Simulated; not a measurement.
System: SiC, space group P6_3mc (No. 186).

The given structure:
```yaml
crystal:
  lattice:
    - [-3.07600, 0.00000, 0.00000]
    - [-1.53800, -2.66389, 0.00000]
    - [0.00000, 0.00000, 10.09600]
  atoms:
    - { symbol: Si, position: [0.33333, 0.33333, 0.65375] }
    - { symbol: Si, position: [0.33333, 0.33333, 0.15375] }
    - { symbol: Si, position: [0.66667, 0.66667, 0.90375] }
    - { symbol: Si, position: [0.66667, 0.66667, 0.40375] }
    - { symbol: C, position: [0.33333, 0.33333, 0.84625] }
    - { symbol: C, position: [0.33333, 0.33333, 0.34625] }
    - { symbol: C, position: [0.66667, 0.66667, 0.09625] }
    - { symbol: C, position: [0.66667, 0.66667, 0.59625] }
```

Method: rigid opening of a crystal across a plane by lengthening cell vector c along the normal, one cut a cell, unrelaxed, by plane-wave density functional theory with PAW datasets, free energies less that of the undisturbed cell; scalar-relativistic. Level: LDA, no spin polarisation.

```
          setting                          value
      wave cutoff                         420 eV
           k mesh                        10×10×3
      occupations                       Gaussian
   smearing width                        0.05 eV
          k shift         (0, 0, 0) (mesh steps)
            start                       as given
height of the cut  0 (fraction of cell vector c)
```

What does the calculation give for the separation energy, traction and gap on the k mesh against opening? The opening takes the values −0.30, −0.15, 0.00, 0.25, 0.50, 0.75, 1.00, 1.50, 2.00, 3.00, 4.50, 6.00 Å.

The energy levels off at about 8520 mJ/m², the work of separating the two rigid halves, or 4260 mJ/m² for each new face on average. The energy rises on both sides of the starting structure, which is therefore the lowest of these points. The separation energy is 1547.6 mJ/m² at opening −0.30 Å and 8515.7 mJ/m² at 6.00 Å; the lowest computed point is at opening 0.00 Å (0.0 mJ/m²), in a single well. The traction goes from −146 GPa at opening −0.30 Å to 0 GPa at 6.00 Å, not monotonically, with a high of 53 GPa at 0.50 Å.

```tsv
opening (Å)	separation energy (mJ/m²)	traction (GPa)	gap on the k mesh (eV)
-0.30	1547.6	-146	2.225
-0.15	206.5	-44	2.339
0.00	0.0	10	2.370
0.25	794.0	46	2.450
0.50	2061.7	53	2.153
0.75	3350.2	49	1.537
1.00	4505.7	43	1.010
1.50	6287.3	29	0.316
2.00	7416.9	17	0.000
3.00	8309.4	3	0.000
4.50	8489.9	0	0.000
6.00	8515.7	0	0.000
```

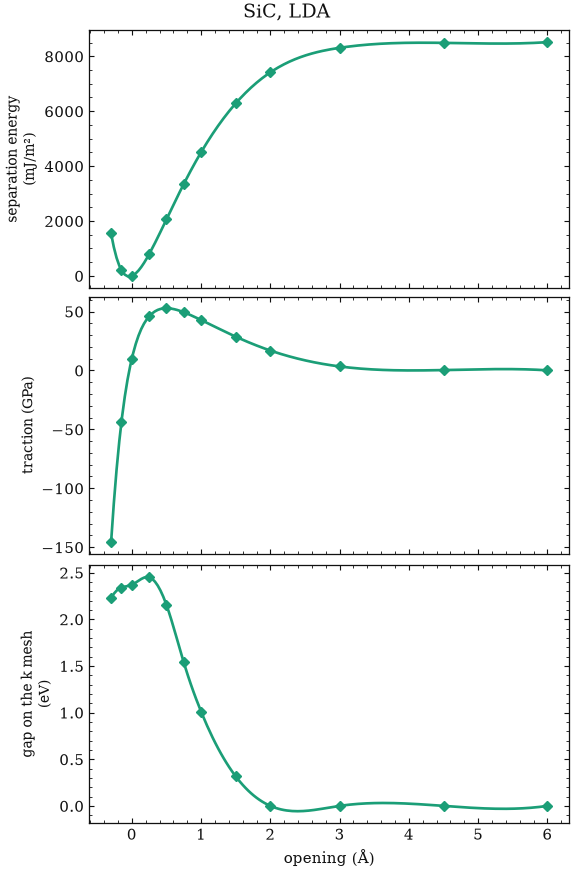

Limits of the calculation: gap closes along the scan on a mesh chosen for the insulator; odd k mesh can miss points on the zone edge; reference crystal is not relaxed.

Timing: 12 of the runs behind this (LDA single point; inputs of 8 atoms) needed 3.2 to 16 s of wall time each (median 4.3 s), on 2 threads of Arm Neoverse V1 or Intel Xeon Platinum 8488C (Sapphire Rapids). Launch command: `dft run input.yaml --threads 2 --pin off --max-ram 5120MiB --backend cpu --events-out ev --progress --plain --runs-dir out`. The hosts were shared with other jobs. The program was a development build.
